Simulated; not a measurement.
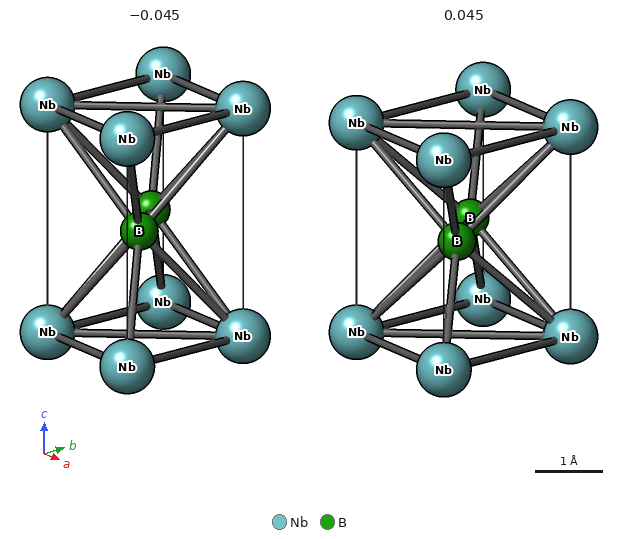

Crystalline NbB₂ (set up in P6/mmm), under biaxial strain in the a–b plane (c relaxed, atoms fixed by symmetry), with energies (extrapolated to zero smearing) counted from the relaxed crystal, which is the row at zero. The picture shows the first and the last member. Style: ball-and-stick. Shown: the cell of the calculation, slightly off an axis.

Computed with an electronic-structure code: DFT PBE, scalar-relativistic, plane waves, PAW. (plane-wave cutoff 420 eV; k-point mesh 15 × 15 × 12; occupations gaussian; smearing width 0.1 eV; no spin polarisation; force threshold 0.008 eV/Å)

```csv
strain,energy (meV/atom),a (Å),c (Å)
−0.045,63.82,2.968,3.500
−0.03,?,?,?
−0.015,7.57,3.062,3.373
0.0,0.00,3.108,3.329
0.015,7.24,3.155,3.287
0.03,27.30,3.201,3.251
0.045,60.62,3.248,3.222
```

**Estimate the missing row from the others, and compare with the calculation.**

A parabola through three neighbouring rows (−0.045, −0.015, 0.0) gives, with Lagrange weights, (0.3333)(63.82) + (1.0000)(7.57) + (−0.3333)(0.00) = 28.84 meV/atom. The calculation gives 28.98 meV/atom (a = 3.015 Å, c = 3.436 Å). The estimate is 0.14 meV/atom too low. From the first member to the last: Nb–Nb 2.968 → 3.248 Å, Nb–Nb 3.500 → 3.222 Å, B–B 1.714 → 1.875 Å.

The whole series:

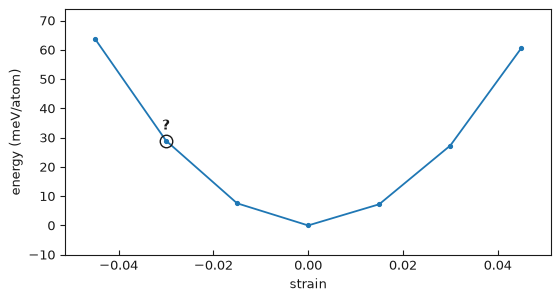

Wall-clock times with 3 atoms in the input, where recorded: PBE single point, 3.1 s; PBE cell relaxation (6 runs), 12 to 20 s each. They ran on one thread (processor not recorded). Launch command of the longest: `dft run input.yaml --threads 1 --pin off --max-ram 1331MiB --backend cpu --events-out ev --progress --plain --runs-dir out`. Each time covers all that its run computed. The program was a development build.
